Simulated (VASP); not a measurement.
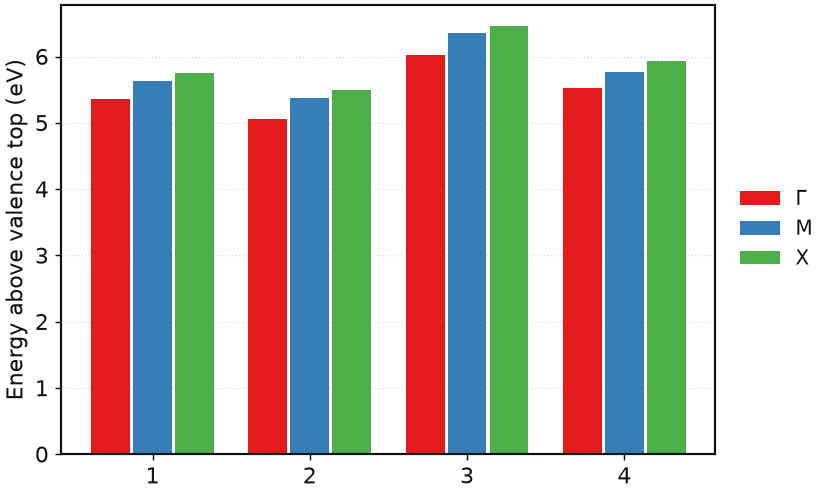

Lowest conduction level at each named k point, counted from the valence-band top at Γ, by several methods on one cell of rutile-type CaCl$_{2}$, space group P4_2/mnm (No. 136), 6 atoms in the cell; a = 6.405 Å, c = 4.184 Å (tetragonal axes). All runs are without spin-orbit coupling and carry no moments.

**Which column is which method? They are RPBE, MS2, LDA and PBE.**

1 is PBE; 2 is LDA; 3 is MS2; 4 is RPBE.

```csv
method,program,Γ (eV),M (eV),X (eV)
LDA,VASP,5.06,5.38,5.49
PBE,VASP,5.36,5.63,5.76
RPBE,VASP,5.53,5.77,5.93
MS2,VASP,6.03,6.36,6.46
```

**Does MS2 shift these levels rigidly from PBE?**

The shifts are +0.67 eV at Γ, +0.73 eV at M and +0.70 eV at X: a spread of 0.06 eV on a mean of 0.70 eV, so one shift describes them well.

Settings. LDA: VASP PAW LDA potentials, release 64 (Ca_sv, Cl), 4×4×7 k mesh, 520 eV cutoff, Fermi-Dirac smearing of 0.05 eV (VASP 6.6.1). PBE: VASP PAW PBE potentials, release 64 (Ca_sv, Cl), 4×4×7 k mesh, 520 eV cutoff, Gaussian smearing of 0.014 eV (VASP). RPBE: VASP PAW PBE potentials, release 64 (Ca_sv, Cl), 4×4×7 k mesh, 520 eV cutoff, Fermi-Dirac smearing of 0.05 eV (VASP 6.6.1). MS2: VASP PAW PBE potentials, release 64 (Ca_sv, Cl), 4×4×7 k mesh, 520 eV cutoff, Fermi-Dirac smearing of 0.05 eV (VASP 6.6.1).

These are four of the 8 methods that were run on this cell. LDA, GGA and most meta-GGA functionals understate gaps. The cell comes from a database of computed structures, and whether it is the stable form of this composition wasn't checked. RPBE and MS2: the PAW data sets were made with another functional.

Wall-clock times with 6 atoms in the input: PBE single point, 92 s; RPBE band structure, 5.6 min; LDA band structure, 7.3 min; MS2 band structure, 11 min. They ran on one MPI rank of Intel Xeon 6975P-C (Granite Rapids) or Intel Xeon Platinum 8375C (Ice Lake). Launch command: `mpirun -np 1 vasp_std > vasp.out`. The times give a sense of scale, and aren't a controlled comparison. The hosts were shared with other jobs, which can slow a run.
